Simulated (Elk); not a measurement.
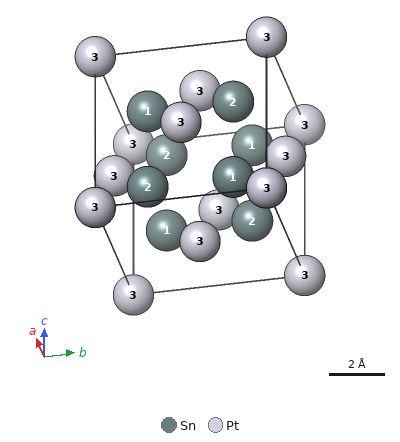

The structure (spheres-only view of the cell 4 times as large as that of the calculation, set on its symmetry axes, seen at an oblique angle; atoms are numbered from 1 in the order of the input).

# Run report: Sn2Pt, density-of-states calculation

- system: Sn2Pt (Fm-3m, 3 atoms in the cell)
- method: DFT, PBEsol, all-electron APW+lo, Dirac cores, scalar-relativistic bands, no spin polarisation (Elk 11.2.3 (patched build))

The structure derives from an entry of the Crystallography Open Database.

### Standard output
```
┌─────────────────────────────────┐
│ Elk code version 11.2.3 started │
└─────────────────────────────────┘

Info(readinput): the functional depends on the density's gradient
 twice the muffin-tin radial points are taken where nrmtscf is not given

┌──────────────────┐
│ Current task : 0 │
└──────────────────┘

Warning(gndstate): core states of species 1 leak from the muffin-tin :   0.2203534624E-03

Warning(gndstate): core states of species 2 leak from the muffin-tin :   0.5034189269E-03

┌───────────────────┐
│ Current task : 10 │
└───────────────────┘

Info(writedos):
 Total density of states written to TDOS.OUT

 Partial density of states written to PDOS_Sss_Aaaaa.OUT
 for all species and atoms

 Spin-quantisation axis :    0.000000000       0.000000000       1.000000000

 Eigenvalues of a random matrix symmetrised with the site
 symmetries in the Yₗₘ basis written to ELMIREP.OUT for all
 species and atoms. Degenerate eigenvalues correspond to
 irreducible representations of each site symmetry group

 Interstitial density of states written to IDOS.OUT

 Fermi energy is at zero in plots

 DOS units are states/Hartree/unit cell

┌──────────────────┐
│ Elk code stopped │
└──────────────────┘
```

### INFO.OUT (set-up, first and last loops)
```
┌─────────────────────────┐
│ Elk code version 11.2.3 │
└─────────────────────────┘

All units are atomic (Hartree, Bohr, etc.)

┌─────────────────────────────────────────────────┐
│ Ground-state run starting from atomic densities │
└─────────────────────────────────────────────────┘

Lattice vectors :
   0.000000000       6.070745175       6.070745175
   6.070745175       0.000000000       6.070745175
   6.070745175       6.070745175       0.000000000

Reciprocal lattice vectors :
 -0.5174970391      0.5174970391      0.5174970391
  0.5174970391     -0.5174970391      0.5174970391
  0.5174970391      0.5174970391     -0.5174970391

Unit cell volume      :    447.4618417
Brillouin zone volume :   0.5543494223

Muffin-tin inner radius fraction :   0.1000000000E-01

Nuclei treated as point charges

Species : 1 (Sn)
 parameters loaded from : Sn.in
 name : tin
 nuclear charge    :   -50.00000000
 electronic charge :    50.00000000
 atomic mass :    216395.0922
 muffin-tin radius :    2.400000000
 number of radial points in muffin-tin :    897
 inner part over the whole radius :   0.9334034672E-02
 number on inner part of muffin-tin    :    641
 approximate nuclear radius :   0.8828114845E-04
 number of mesh points to nuclear radius :    338
 atomic positions (lattice), magnetic fields (Cartesian) :
  1 :   0.25000000  0.25000000  0.25000000    0.00000000  0.00000000  0.00000000
  2 :  -0.25000000 -0.25000000 -0.25000000    0.00000000  0.00000000  0.00000000

Species : 2 (Pt)
 parameters loaded from : Pt.in
 name : platinum
 nuclear charge    :   -78.00000000
 electronic charge :    78.00000000
 atomic mass :    355605.4401
 muffin-tin radius :    2.580000000
 number of radial points in muffin-tin :   1049
 inner part over the whole radius :   0.9655482182E-02
 number on inner part of muffin-tin    :    757
 approximate nuclear radius :   0.1029052813E-03
 number of mesh points to nuclear radius :    412
 atomic positions (lattice), magnetic fields (Cartesian) :
  1 :   0.00000000  0.00000000  0.00000000    0.00000000  0.00000000  0.00000000

Total number of atoms per unit cell :    3
Total muffin-tin volume :    187.7479104
 ratio of muffin-tin to unit cell volume :   0.4195841811

Spin treatment :
 spin-unpolarised

Number of Bravais lattice symmetries :   48
Number of crystal symmetries         :   48
Crystal has inversion symmetry
Real symmetric eigensolver will be used

k-point grid :      7     7     7
k-point offset :    0.000000000       0.000000000       0.000000000
k-point set is reduced with full crystal symmetry group
Total number of k-points :       20

Muffin-tin radius times maximum |G+k| :    7.000000000
 using average radius
Maximum |G+k| for APW functions       :    2.845528455
Maximum (1/2)|G+k|²                   :    4.048516095
Maximum |G| for potential and density :    12.00000000
Constant for pseudocharge density :    8
 order of it for each species :   15  15
 order of it for pair densities of each species (exact exchange by exxq0 0: 15) :    9  11
Radial integration step length :    4

G-vector grid sizes :     35    35    35
Number of G-vectors :    13107

Maximum angular momentum used for
 APW functions            :    8
 outer part of muffin-tin :    6
 inner part of muffin-tin :    3

Total nuclear charge    :   -178.0000000
Total core charge       :    108.0000000
Total valence charge    :    70.00000000
Total excess charge     :    0.000000000
Total electronic charge :    178.0000000

Effective Wigner radius, rₛ :   0.8434949071

Number of empty states         :     30
Total number of valence states :     66
Total number of core states    :    108

Third-order local-orbitals added for an l without core states : T
Total number of local-orbitals :     72

Exchange-correlation functional :     22     0     0
 PBEsol, Phys. Rev. Lett. 100, 136406 (2008)
 gradient requirement :    1
 generalised gradient approximation (GGA)

Smearing type :    3
 Fermi-Dirac
Smearing width :   0.3000000000E-02
Effective electronic temperature (K) :    947.3250744

Mixing type :    3
 Broyden mixing, J. Phys. A: Math. Gen. 17, L317 (1984)

Kohn-Sham potential initialised from atomic data

┌──────────────────────────────┐
│ Self-consistent loop started │
└──────────────────────────────┘

┌─────────────────┐
│ Loop number : 1 │
└─────────────────┘

Energies :
 Fermi                       :     0.19976407854007
 sum of occupied eigenvalues :     -18799.378278312
 electron kinetic            :      34094.717677481
 core electron kinetic       :      32804.736912686
 Coulomb                     :     -64212.803576064
 Coulomb potential           :     -52011.124505147
 nuclear-nuclear             :     -2832.3325558431
 electron-nuclear            :     -70812.590060013
 Hartree                     :      9432.1190397917
 Madelung                    :     -38207.241323491
 xc potential                :     -882.97145064626
 exchange                    :     -665.38096499776
 correlation                 :     -11.482059538419
 electron entropic           :    -0.12037058563844E-02
 total energy                :     -30794.950126825

Charges :
 core                        :    108.0000000
 valence                     :    70.00000000
 interstitial                :    6.047906861
 muffin-tins (core leakage)
  species : 1 (Sn)
   atom 1                    :    47.67162842     (  0.2284272061E-03)
   atom 2                    :    47.67162842     (  0.2284272061E-03)
  species : 2 (Pt)
   atom 1                    :    76.60883630     (  0.5542155617E-03)
 total in muffin-tins        :    171.9520931
 total calculated charge     :    177.9984928
 total charge                :    178.0000000
 error                       :   0.1507161461E-02

┌─────────────────┐
│ Loop number : 2 │
└─────────────────┘

Energies :
 Fermi                       :     0.20048466139946
 sum of occupied eigenvalues :     -18799.440946182
 electron kinetic            :      34094.500325579
 core electron kinetic       :      32804.527885724
 Coulomb                     :     -64213.127976512
 Coulomb potential           :     -52010.710175115
 nuclear-nuclear             :     -2832.3325558431
 electron-nuclear            :     -70813.666624227
 Hartree                     :      9432.8712035585
 Madelung                    :     -38207.772888954
 xc potential                :     -883.23109664577
 exchange                    :     -665.39869802567
 correlation                 :     -11.482239144401
 electron entropic           :    -0.12020108833129E-02
 total energy                :     -30795.509790114

Charges :
 core                        :    108.0000000
 valence                     :    70.00000000
 interstitial                :    6.037839789
 muffin-tins (core leakage)
  species : 1 (Sn)
   atom 1                    :    47.66940475     (  0.2283177267E-03)
   atom 2                    :    47.66940475     (  0.2283177267E-03)
  species : 2 (Pt)
   atom 1                    :    76.62335071     (  0.5528273871E-03)
 total in muffin-tins        :    171.9621602
 total calculated charge     :    177.9984954
 total charge                :    178.0000000
 error                       :   0.1504572339E-02

RMS change in Kohn-Sham potential (target) :   0.1687334649     (  0.1000000000E-05)
Absolute change in total energy (target)   :   0.5596632885     (  0.1000000000E-04)

[... loops left out ...]

┌──────────────────┐
│ Loop number : 16 │
└──────────────────┘

Energies :
 Fermi                       :     0.31370574864655
 sum of occupied eigenvalues :     -18786.200109397
 electron kinetic            :      34105.419415495
 core electron kinetic       :      32806.138292731
 Coulomb                     :     -64222.301367540
 Coulomb potential           :     -52000.110304695
 nuclear-nuclear             :     -2832.3325558431
 electron-nuclear            :     -70842.910866241
 Hartree                     :      9452.9420545444
 Madelung                    :     -38222.246215193
 xc potential                :     -891.50922019753
 exchange                    :     -665.91122497779
 correlation                 :     -11.487526182120
 electron entropic           :    -0.95391815163510E-03
 total energy                :     -30794.281657123

Charges :
 core                        :    108.0000000
 valence                     :    70.00000000
 interstitial                :    5.791163340
 muffin-tins (core leakage)
  species : 1 (Sn)
   atom 1                    :    47.65900907     (  0.2203534599E-03)
   atom 2                    :    47.65900907     (  0.2203534599E-03)
  species : 2 (Pt)
   atom 1                    :    76.89081851     (  0.5034189227E-03)
 total in muffin-tins        :    172.2088367
 total calculated charge     :    177.9986121
 total charge                :    178.0000000
 error                       :   0.1387934422E-02

RMS change in Kohn-Sham potential (target) :   0.3929660641E-07 (  0.1000000000E-05)
Absolute change in total energy (target)   :   0.2101871360E-05 (  0.1000000000E-04)

Convergence targets achieved

┌──────────────────┐
│ Loop number : 17 │
└──────────────────┘

Energies :
 Fermi                       :     0.31370572535267
 sum of occupied eigenvalues :     -18786.200113239
 electron kinetic            :      34105.419416339
 core electron kinetic       :      32806.138294129
 Coulomb                     :     -64222.301369893
 Coulomb potential           :     -52000.110306214
 nuclear-nuclear             :     -2832.3325558431
 electron-nuclear            :     -70842.910869135
 Hartree                     :      9452.9420550853
 Madelung                    :     -38222.246216787
 xc potential                :     -891.50922336369
 exchange                    :     -665.91122501237
 correlation                 :     -11.487526182412
 electron entropic           :    -0.95391816762599E-03
 total energy                :     -30794.281658668

Charges :
 core                        :    108.0000000
 valence                     :    70.00000000
 interstitial                :    5.791163359
 muffin-tins (core leakage)
  species : 1 (Sn)
   atom 1                    :    47.65900907     (  0.2203534624E-03)
   atom 2                    :    47.65900907     (  0.2203534624E-03)
  species : 2 (Pt)
   atom 1                    :    76.89081850     (  0.5034189269E-03)
 total in muffin-tins        :    172.2088366
 total calculated charge     :    177.9986121
 total charge                :    178.0000000
 error                       :   0.1387934543E-02

┌──────────────────────────────┐
│ Self-consistent loop stopped │
└──────────────────────────────┘

Warning : core states of species 1 leak from the muffin-tin :   0.2203534624E-03

Warning : core states of species 2 leak from the muffin-tin :   0.5034189269E-03

Wrote STATE.OUT
```

### File EVALCORE.OUT
```
Species :    1 (Sn), atom :    1
 n =  1, l =  0, k =  1 :   -1064.551245
 n =  2, l =  0, k =  1 :   -160.2817150
 n =  2, l =  1, k =  1 :   -149.7080525
 n =  2, l =  1, k =  2 :   -141.2385515
 n =  3, l =  0, k =  1 :   -30.54774921
 n =  3, l =  1, k =  1 :   -26.25208445
 n =  3, l =  1, k =  2 :   -24.70552136
 n =  3, l =  2, k =  2 :   -17.10717714
 n =  3, l =  2, k =  3 :   -16.78778138
 n =  4, l =  0, k =  1 :   -4.446236086

Species :    1 (Sn), atom :    2
 n =  1, l =  0, k =  1 :   -1064.551245
 n =  2, l =  0, k =  1 :   -160.2817150
 n =  2, l =  1, k =  1 :   -149.7080525
 n =  2, l =  1, k =  2 :   -141.2385515
 n =  3, l =  0, k =  1 :   -30.54774921
 n =  3, l =  1, k =  1 :   -26.25208445
 n =  3, l =  1, k =  2 :   -24.70552136
 n =  3, l =  2, k =  2 :   -17.10717714
 n =  3, l =  2, k =  3 :   -16.78778138
 n =  4, l =  0, k =  1 :   -4.446236086

Species :    2 (Pt), atom :    1
 n =  1, l =  0, k =  1 :   -2876.636674
 n =  2, l =  0, k =  1 :   -504.6559264
 n =  2, l =  1, k =  1 :   -483.6456428
 n =  2, l =  1, k =  2 :   -420.1309724
 n =  3, l =  0, k =  1 :   -118.2239027
 n =  3, l =  1, k =  1 :   -108.8027777
 n =  3, l =  1, k =  2 :   -94.84098142
 n =  3, l =  2, k =  2 :   -79.16688432
 n =  3, l =  2, k =  3 :   -76.15702637
 n =  4, l =  0, k =  1 :   -25.07864356
 n =  4, l =  1, k =  1 :   -21.08459992
 n =  4, l =  1, k =  2 :   -17.75569527
 n =  4, l =  2, k =  2 :   -11.21810856
 n =  4, l =  2, k =  3 :   -10.59904744
 n =  5, l =  0, k =  1 :   -3.328838438
```

### File LINENGY.OUT
```
Species : 1 (Sn), atom : 1
 APW functions :
  l = 0, energy derivative = 0 :   0.1500000000
  l = 1, energy derivative = 0 :   0.1500000000
  l = 2, energy derivative = 0 :   0.1500000000
  l = 3, energy derivative = 0 :   0.1500000000
  l = 4, energy derivative = 0 :   0.1500000000
  l = 5, energy derivative = 0 :   0.1500000000
  l = 6, energy derivative = 0 :   0.1500000000
  l = 7, energy derivative = 0 :   0.1500000000
  l = 8, energy derivative = 0 :   0.1500000000
 local-orbital functions :
  l.o. = 1, l = 0, energy derivative = 0 :   0.1500000000
  l.o. = 1, l = 0, energy derivative = 1 :   0.1500000000
  l.o. = 2, l = 1, energy derivative = 0 :   0.1500000000
  l.o. = 2, l = 1, energy derivative = 1 :   0.1500000000
  l.o. = 3, l = 2, energy derivative = 0 :   0.1500000000
  l.o. = 3, l = 2, energy derivative = 1 :   0.1500000000
  l.o. = 4, l = 1, energy derivative = 0 :   0.1500000000
  l.o. = 4, l = 1, energy derivative = 0 :   -2.823064855
  l.o. = 5, l = 2, energy derivative = 0 :   0.1500000000
  l.o. = 5, l = 2, energy derivative = 0 :  -0.4783238849

Species : 1 (Sn), atom : 2
 APW functions :
  l = 0, energy derivative = 0 :   0.1500000000
  l = 1, energy derivative = 0 :   0.1500000000
  l = 2, energy derivative = 0 :   0.1500000000
  l = 3, energy derivative = 0 :   0.1500000000
  l = 4, energy derivative = 0 :   0.1500000000
  l = 5, energy derivative = 0 :   0.1500000000
  l = 6, energy derivative = 0 :   0.1500000000
  l = 7, energy derivative = 0 :   0.1500000000
  l = 8, energy derivative = 0 :   0.1500000000
 local-orbital functions :
  l.o. = 1, l = 0, energy derivative = 0 :   0.1500000000
  l.o. = 1, l = 0, energy derivative = 1 :   0.1500000000
  l.o. = 2, l = 1, energy derivative = 0 :   0.1500000000
  l.o. = 2, l = 1, energy derivative = 1 :   0.1500000000
  l.o. = 3, l = 2, energy derivative = 0 :   0.1500000000
  l.o. = 3, l = 2, energy derivative = 1 :   0.1500000000
  l.o. = 4, l = 1, energy derivative = 0 :   0.1500000000
  l.o. = 4, l = 1, energy derivative = 0 :   -2.823064855
  l.o. = 5, l = 2, energy derivative = 0 :   0.1500000000
  l.o. = 5, l = 2, energy derivative = 0 :  -0.4783238849

Species : 2 (Pt), atom : 1
 APW functions :
  l = 0, energy derivative = 0 :   0.1500000000
  l = 1, energy derivative = 0 :   0.1500000000
  l = 2, energy derivative = 0 :   0.1500000000
  l = 3, energy derivative = 0 :   0.1500000000
  l = 4, energy derivative = 0 :   0.1500000000
  l = 5, energy derivative = 0 :   0.1500000000
  l = 6, energy derivative = 0 :   0.1500000000
  l = 7, energy derivative = 0 :   0.1500000000
  l = 8, energy derivative = 0 :   0.1500000000
 local-orbital functions :
  l.o. = 1, l = 0, energy derivative = 0 :   0.1500000000
  l.o. = 1, l = 0, energy derivative = 1 :   0.1500000000
  l.o. = 2, l = 1, energy derivative = 0 :   0.1500000000
  l.o. = 2, l = 1, energy derivative = 1 :   0.1500000000
  l.o. = 3, l = 2, energy derivative = 0 :   0.1500000000
  l.o. = 3, l = 2, energy derivative = 1 :   0.1500000000
  l.o. = 4, l = 3, energy derivative = 0 :   0.1500000000
  l.o. = 4, l = 3, energy derivative = 1 :   0.1500000000
  l.o. = 5, l = 3, energy derivative = 0 :   0.1500000000
  l.o. = 5, l = 3, energy derivative = 0 :   -2.170865533
  l.o. = 6, l = 1, energy derivative = 0 :   0.1500000000
  l.o. = 6, l = 1, energy derivative = 0 :   -1.642927043
  l.o. = 7, l = 2, energy derivative = 0 :   0.1500000000
  l.o. = 7, l = 2, energy derivative = 0 :   0.2388238631
  l.o. = 8, l = 3, energy derivative = 0 :   0.1500000000
  l.o. = 8, l = 3, energy derivative = 1 :   0.1500000000
  l.o. = 8, l = 3, energy derivative = 2 :   0.1500000000
```

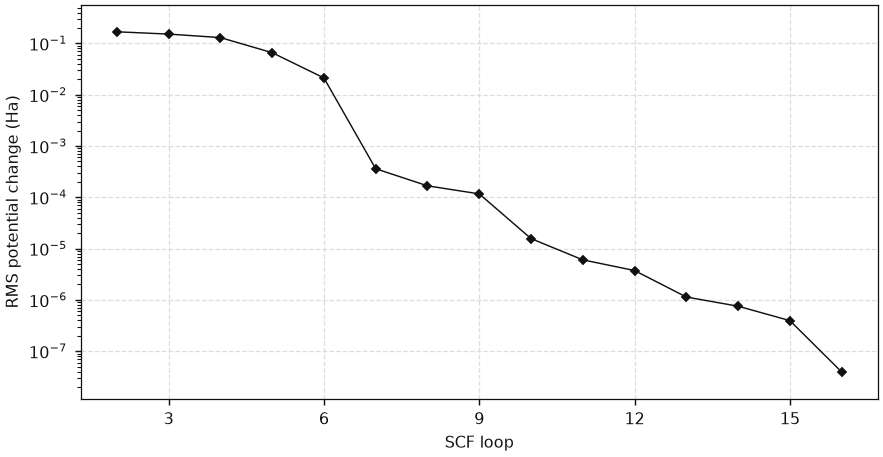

Convergence of the self-consistent field: RMS potential change against the SCF loop. The residual falls at every step.

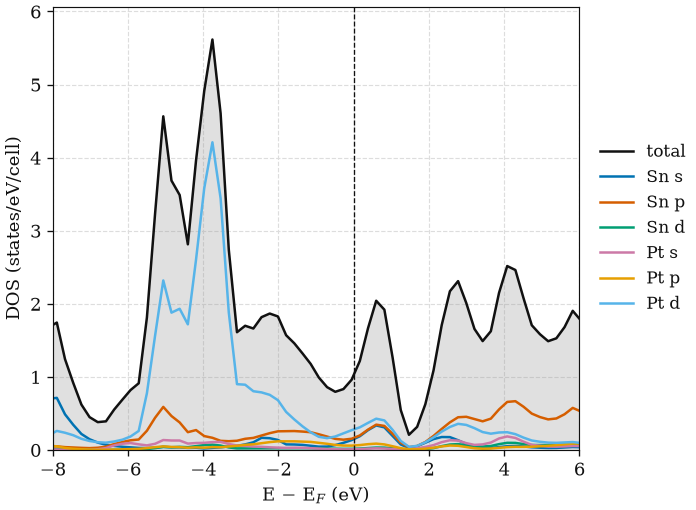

Density of states (resolved by atom and angular momentum inside the muffin-tin spheres), with energies from the Fermi level.

This output came from the following input.

### The input (elk.in)
```
tasks
  0
  10

xctype
  22

rgkmax
  7.0

gmaxvr
  12.0

lmaxapw
  8

lmaxo
  6

lmaxi
  3

nrmtscf
  1.5

nempty
  10

epspot
  1e-06

epsengy
  1e-05

maxscl
  120

lradstp
  4

swidth
  0.003

sppath
  './'

avec
  0.00000000000 6.07074517536 6.07074517536
  6.07074517536 0.00000000000 6.07074517536
  6.07074517536 6.07074517536 0.00000000000

atoms
  2
  'Sn.in'
  2
  0.250000000000 0.250000000000 0.250000000000   0.000 0.000 0.000
  0.750000000000 0.750000000000 0.750000000000   0.000 0.000 0.000
  'Pt.in'
  1
  0.000000000000 0.000000000000 0.000000000000   0.000 0.000 0.000

ngridk
  7 7 7

wplot
  150 100 1
  -0.45 0.75
```

Run as:
```bash
OMP_NUM_THREADS=1 elk
```

### Summary

```csv
quantity,value
outcome,converged
space group (tolerance 0.01 Å),Fm-3m (225)
total energy,−30794.281659 hartree
Fermi energy,0.313706 hartree
hardware,"1 thread of Arm Neoverse V2, 24 GiB of memory available, shared host"
wall time,26 s
peak memory,0.07 GiB
```

### Notes

Warnings of the run: core states of species 1 leak from the muffin-tin; core states of species 2 leak from the muffin-tin. Spin–orbit coupling is left out, which matters for Pt.
